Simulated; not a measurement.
Input of the run:

```
crystal:
  lattice:
    - [2.53486309, -1.46349748, 9.44887397]
    - [-2.53486309, 1.46350744, 4.72443698]
    - [2.53486309, 4.39051235, 0.0]
  atoms:
    - { symbol: F, position: [0.0555, 0.649, 0.1835] }
    - { symbol: F, position: [0.5555, 0.649, 0.6835] }
    - { symbol: F, position: [0.2605, 0.239, 0.6115] }
    - { symbol: F, position: [0.7605, 0.239, 0.1115] }
    - { symbol: F, position: [0.444, 0.872, 0.205] }
    - { symbol: F, position: [0.944, 0.872, 0.705] }
    - { symbol: F, position: [0.4445, 0.351, 0.3165] }
    - { symbol: F, position: [0.9445, 0.351, 0.8165] }
    - { symbol: F, position: [0.2395, 0.761, 0.8885] }
    - { symbol: F, position: [0.7395, 0.761, 0.3885] }
    - { symbol: F, position: [0.056, 0.128, 0.295] }
    - { symbol: F, position: [0.556, 0.128, 0.795] }
    - { symbol: Pt, position: [0.0, 0.0, 0.0] }
    - { symbol: Pt, position: [0.5, 0.0, 0.5] }
    - { symbol: Mn, position: [0.0, 0.5, 0.5] }
    - { symbol: Mn, position: [0.5, 0.5, 0.0] }
kpoints:
  mp_grid: { grid: [3, 4, 4], shift: [0.5, 0.0, 0.5] }
magnetization:
  spin_polarized: true
scf:
  occupations: { method: fermi_dirac, width: 0.0152 }
  lower_state_search: "off"
  max_iter: 200
hamiltonian:
  pseudopotentials: { kind: paw }
  xc: pbe
  hubbard:
    projectors: all-electron-ortho-atomic
    sites: [{ species: Mn, l: d, u: 5.55, j: 0.73 }]
basis:
  ecutwfc: 420
  fft_grid_basis: typed
output:
  forces: true
  stress: true
  eigenvalues: true
  bader: true
  populations: true
  elf: true
  write_potential: true
  volumetric_format: npy
  dos:
    e_range: [-12, 8]
    de: 0.05
    projected: { site_lists: { F: [F], Mn: [Mn], Pt: [Pt] } }
checkpoint:
  read: saved_state
```

How will the Mn d shell be filled?

Counting eigenvalues over 0.6 as filled, Mn has 5 filled d states (d⁵), 5 up and 0 down, high spin; the eigenvalues sum to 5.2. The small eigenvalues come from mixing with neighbours' orbitals.

The atoms aren't at rest in this cell (largest force 1.4 eV/Å), so the relaxed material can differ. The cell is at 17 GPa in this functional. Spin-orbit coupling is left out, which matters for Pt.

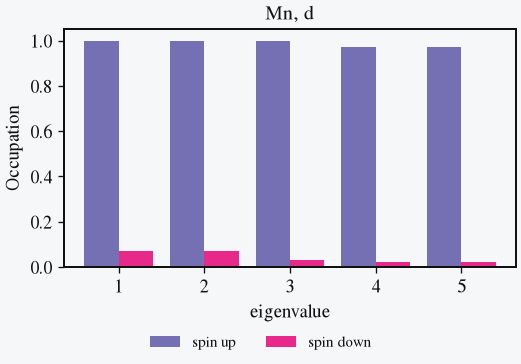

Eigenvalues of the local occupation matrix of the d shell (Löwdin-orthogonalised atomic projectors).

The picture comes from a calculation with the program.

The run behind this (16 atoms in its input) took 2.6 min (wall time) on 2 threads (processor not recorded). The program was a development build.
